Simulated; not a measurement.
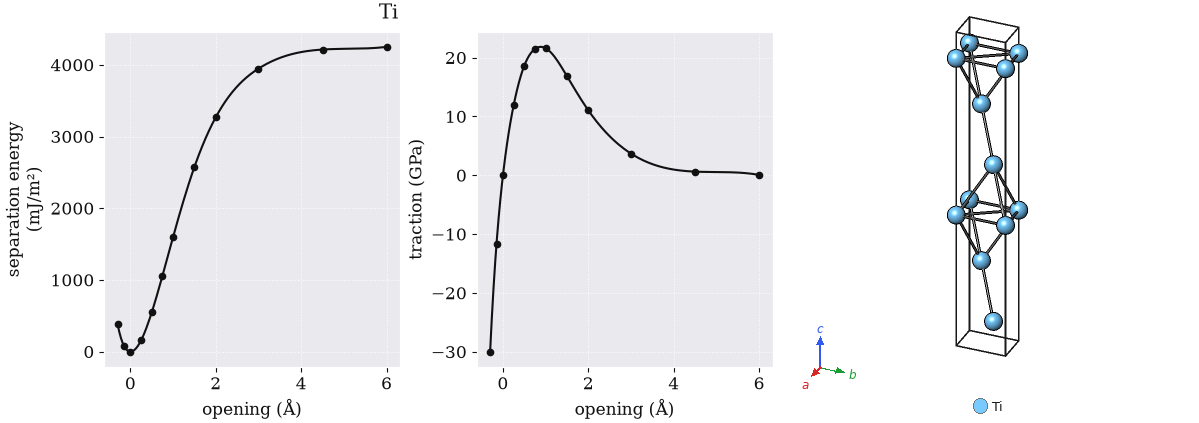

The figure shows the separation energy and traction against opening for Ti, space group Fm-3m (No. 225). The cell is drawn beside the plot.

Structure:
```xyz
6
Lattice="2.0552 -2.0552 0.0000 2.0552 0.0000 -2.0552 8.2206 8.2206 8.2206" Properties=species:S:1:pos:R:3 pbc="T T T"
Ti    3.4251   -0.6852   -0.6852
Ti    7.5354    7.5354    7.5354
Ti    3.4251    1.3700    1.3700
Ti    7.5354    3.4251    3.4251
Ti    3.4251    3.4251    3.4251
Ti    7.5354    5.4803    5.4803
```

Computed with an electronic-structure code: rigid opening of a crystal across a plane by lengthening cell vector c along the normal, one cut a cell, unrelaxed, by plane-wave density functional theory with PAW datasets, free energies less that of the undisturbed cell; scalar-relativistic. Level: r2SCAN, no spin polarisation.

wave cutoff 500 eV; k mesh 23×23×5; occupations Gaussian; smearing width 0.15 eV; k shift (0, 0, 0) (mesh steps); start relaxed; height of the cut 0 (fraction of cell vector c).

### What work of separation does the curve reach?

The energy levels off at about 4250 mJ/m², the work of separating the two rigid halves, or 2130 mJ/m² for each new face on average.

### Does the undistorted structure sit at the bottom of the curve?

Yes: the energy rises on both sides of the starting structure, which is therefore a minimum along this path.

Run times: 12 of the runs behind this (r2SCAN single point; inputs of 6 atoms) took 34 to 53 s of wall time each (median 40 s), on 2 threads of Intel Xeon 6975P-C (Granite Rapids). Launch command: `dft run input.yaml --threads 2 --pin off --max-ram 5120MiB --backend cpu --events-out ev --progress --plain --runs-dir out`. The hosts were shared, and the program was a development build.
